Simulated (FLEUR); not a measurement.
**Energy of P along an even scaling of the cell**

System: P (Cmce, 4 atoms in the cell).
Method: Kohn-Sham DFT of a periodic cell, Wigner, all-electron, no spin polarisation (FLEUR MaX-R8.1 (later development tree)).

The 5 runs differ only in the geometry, by an even scaling of the cell at fixed fractional positions. The structure derives from a Materials Project entry.

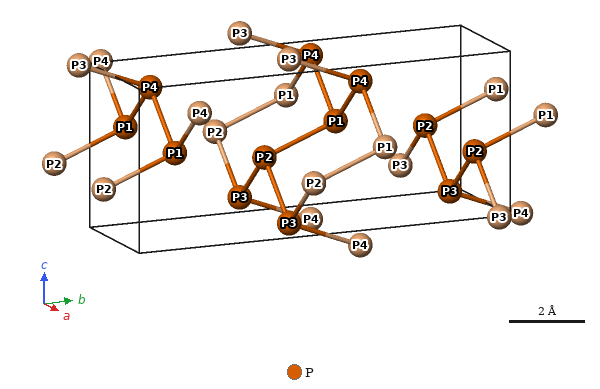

Figure 1. The structure of run 3 (ball-and-stick view of the cell 2 times as large as that of the calculation, set on its symmetry axes, seen slightly off an axis; neighbours outside the cell are drawn fainter; atoms are numbered from 1 in the order of the input).

## Input of run 3
```
<?xml version="1.0" encoding="UTF-8" standalone="no"?>
<fleurInput fleurInputVersion="0.39">
   <comment>
      P                                                                                                   
   </comment>
   <calculationSetup>
      <cutoffs Kmax="4.44" Gmax="13.8" GmaxXC="13.8" numbands="0"/>
      <scfLoop itmax="60" minDistance="0.00001" maxIterBroyd="15" imix="Anderson" alpha="0.05" precondParam="0.0" spinf="2.0" sdNocoIR="T"/>
      <coreElectrons ctail="T" frcor="F" kcrel="0" coretail_lmax="0"/>
      <xcFunctional name="wign" relativisticCorrections="F"/>
      <magnetism jspins="1"/>
      <soc l_soc="F" theta="0.0" phi="0.0" spav="F"/>
      <expertModes spex="0" secvar="F"/>
      <geometryOptimization l_f="F" forcealpha="1.0" forcemix="BFGS" epsdisp="0.00001" epsforce="0.00001"/>
      <ldaU l_linMix="F" mixParam="0.05" spinf="1.0"/>
   </calculationSetup>
   <cell>
      <bzIntegration valenceElectrons="44.0" mode="hist" fermiSmearingEnergy="0.00183747">
         <kPointListSelection listName="default-1"/>
         <!-- k-points included here -->
         <xi:include xmlns:xi="http://www.w3.org/2001/XInclude" href="kpts.xml"> </xi:include>
      </bzIntegration>
      <!-- symmetry operations included here -->
      <xi:include xmlns:xi="http://www.w3.org/2001/XInclude" href="sym.xml"> </xi:include>
      <bulkLattice scale="1.0000000000">
         <bravaisMatrix>
            <row-1>    3.1137832282417897   -10.3274245610460227     0.0000000000000000</row-1>
            <row-2>    3.1137832282417897    10.3274245610460227     0.0000000000000000</row-2>
            <row-3>    0.0000000000000000     0.0000000000000000     8.5862268750853339</row-3>
         </bravaisMatrix>
      </bulkLattice>
   </cell>
   <atomSpecies>
      <species name="Phosphorous (P)" element="P" atomicNumber="15">
         <mtSphere radius="1.87" gridPoints="639" logIncrement="0.018"/>
         <atomicCutoffs lmax="8" lnonsphr="6"/>
         <electronConfig flipSpins="F">
            <coreConfig>(1s1/2) (2s1/2)</coreConfig>
            <valenceConfig>(2p1/2) (2p3/2) (3s1/2) (3p1/2) (3p3/2)</valenceConfig>
            <stateOccupation state="(3p1/2)" spinUp="0.500000" spinDown="0.500000"/>
            <stateOccupation state="(3p3/2)" spinUp="1.000000" spinDown="1.000000"/>
         </electronConfig>
         <energyParameters s="3" p="3" d="3" f="4"/>
         <lo type="SCLO" l="1" n="2" eDeriv="0"/>
         <lo type="SCLO" l="0" n="3" eDeriv="2"/>
         <lo type="SCLO" l="2" n="3" eDeriv="2"/>
         <lo type="SCLO" l="3" n="4" eDeriv="2"/>
      </species>
   </atomSpecies>
   <atomGroups>
      <atomGroup species="Phosphorous (P)">
         <relPos label="                   1">-.0958568700 .0958568700 -.4111848300</relPos>
         <relPos label="                   2">.0958568700 -.0958568700 .4111848300</relPos>
         <relPos label="                   3">-.4041431300 .4041431300 .0888151700</relPos>
         <relPos label="                   4">.4041431300 -.4041431300 -.0888151700</relPos>
         <force calculate="T" relaxXYZ="TTT"/>
      </atomGroup>
   </atomGroups>
   <output dos="F" band="F" slice="F">
      <checks vchk="F" cdinf="F"/>
      <bandDOS minEnergy="-.5*Htr" maxEnergy="0.5*Htr" sigma="0.015" storeEVData="T"/>
      <vacuumDOS vacdos="F" integ="F" star="F" nstars="0" locx1="0.0" locy1="0.0" locx2="0.0" locy2="0.0" nstm="0" tworkf="0.0"/>
      <unfoldingBand unfoldBand="F" supercellX="1" supercellY="1" supercellZ="1"/>
      <plotting iplot="0" polar="F">
         <plot TwoD="T" vec1="  1.0  0.0  0.0" vec2="  0.0  1.0  0.0" vec3="  0.0  0.0  1.0" zero="  0.0  0.0  0.0" file="plot"/>
      </plotting>
      <chargeDensitySlicing numkpt="0" minEigenval="0.0" maxEigenval="0.0" nnne="0" pallst="F"/>
      <specialOutput eonly="F"/>
      <moessbauerParams electricFieldGradient="T" isomerShift="T" coreHyperfine="T" valenceHyperfine="T"/>
      <magneticCircularDichroism mcd="F" energyLo="-10.0" energyUp="0.0"/>
   </output>
  <!-- We include the file relax.xml here to enable relaxations (see documentation) -->
  <xi:include xmlns:xi="http://www.w3.org/2001/XInclude" href="relax.xml"> <xi:fallback/> </xi:include>
</fleurInput>
```

Command:
```bash
inpgen -f crystal.txt -profile fastHighL; fleur_MPI
```

Run 2 has the same physical settings and fractional positions; its lattice vectors (Å) are:
```
   1.625474   -5.391177    0.000000
   1.625474    5.391177    0.000000
   0.000000    0.000000    4.482228
```

## Results, with one run withheld

| run | volume per atom (Å³) | free energy per atom, from the lowest run given (meV) | gap on the mesh (eV) |
| --- | --- | --- | --- |
| 1 | 19.230 | 25.70 | 0.11 |
| 2 | 19.639 | ? | ? |
| 3 | 20.458 | 0.00 | 0.07 |
| 4 | 21.276 | 3.24 | 0.01 |
| 5 | 21.685 | 9.76 | 0.02 |

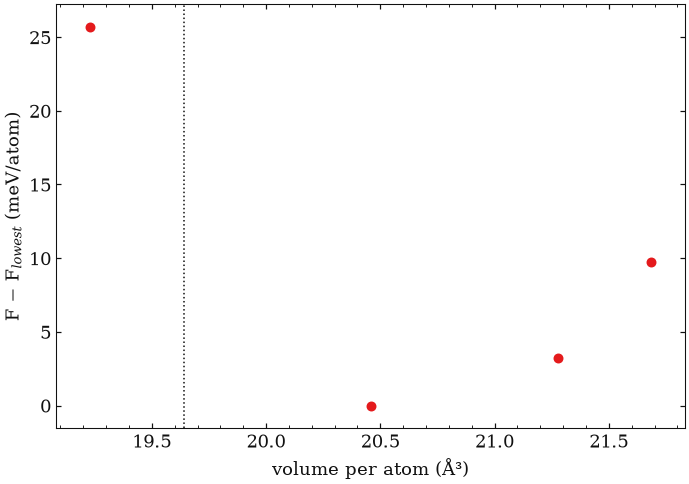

Figure 2. Free energy per atom of the runs given; the dotted line marks run 2.

Estimate the energy of run 2 from the others.

A quadratic polynomial in V^(−2/3) (the Birch–Murnaghan form), fitted to the 4 runs given, misses them by at most 0.03 meV per atom. With x = V^(−2/3) − 0.13296 Å⁻², it reads F = −0.50575 + 278.94 x + 6.0391e+05 x² (meV per atom). At run 2 it gives 12.52 meV per atom, and the run itself gives 12.47. The fit has its minimum at 20.680 Å³ per atom, where V d²F/dV² gives 73.3 GPa. Cell shape and fractional positions are held, so this is the stiffness under even scaling; the relaxed bulk modulus wasn't computed. The gap on the mesh lies between 0.01 eV (run 4) and 0.11 eV (run 1); run 2 has 0.11 eV. These are gaps of this functional on this mesh, which can miss the band edges; they aren't the measured gap.

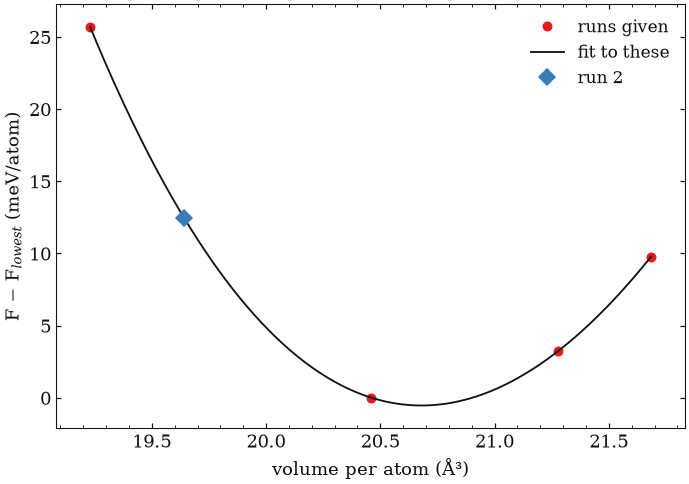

Figure 3. The fit and the withheld run.

## Output (run 2)
```
Welcome to FLEUR        (www.flapw.de)
      MaX-Release 8.1          (www.max-centre.eu)

 ========== k-point set info ==========
 Selected k-point list: default-1
 k-point list type: mesh
 8 x 8 x 6
 Number of k points: 84

 ------------Calculation Setup---------------------------
 Number of MPI-tasks      :            1
 Number of PE/node        :            1
 Number of OMP-threads    :            1
 Most efficient MPI parallelization for:
           1           2           3           4           6           7          12          14          21          28          42          84
 Additional eigenvalue parallelization possible
 Number of basis functions:          917
 Approximate size of matrices (H+S) per k-point:         0.013 GB
 --------------------------------------------------------

 Iteration:     1   Distance:       7.81036788 me/bohr^3

 Iteration:     2   Distance:       7.33099746 me/bohr^3

 Iteration:     3   Distance:       2.38733219 me/bohr^3

 Iteration:     4   Distance:       0.93671389 me/bohr^3

 Iteration:     5   Distance:       0.59671102 me/bohr^3

 Iteration:     6   Distance:       0.13619094 me/bohr^3

 Iteration:     7   Distance:       0.12483092 me/bohr^3

 Iteration:     8   Distance:       0.01206816 me/bohr^3

 Iteration:     9   Distance:       0.00791771 me/bohr^3

 Iteration:    10   Distance:       0.00487485 me/bohr^3

 Iteration:    11   Distance:       0.00028470 me/bohr^3

 Iteration:    12   Distance:       0.00022698 me/bohr^3

 Iteration:    13   Distance:       0.00002414 me/bohr^3

 Iteration:    14   Distance:       0.00000167 me/bohr^3

 ********************************************************************
 Run finished successfully
 Stop message:
   all done
 ********************************************************************
```

Time and hardware: 5 timed runs behind this (Wigner equation of state; inputs of 4 atoms) took 4.7 to 6.4 min of wall time each (median 5.4 min), on one thread of Arm Neoverse V1. The hosts were shared with other jobs, which can slow a run.
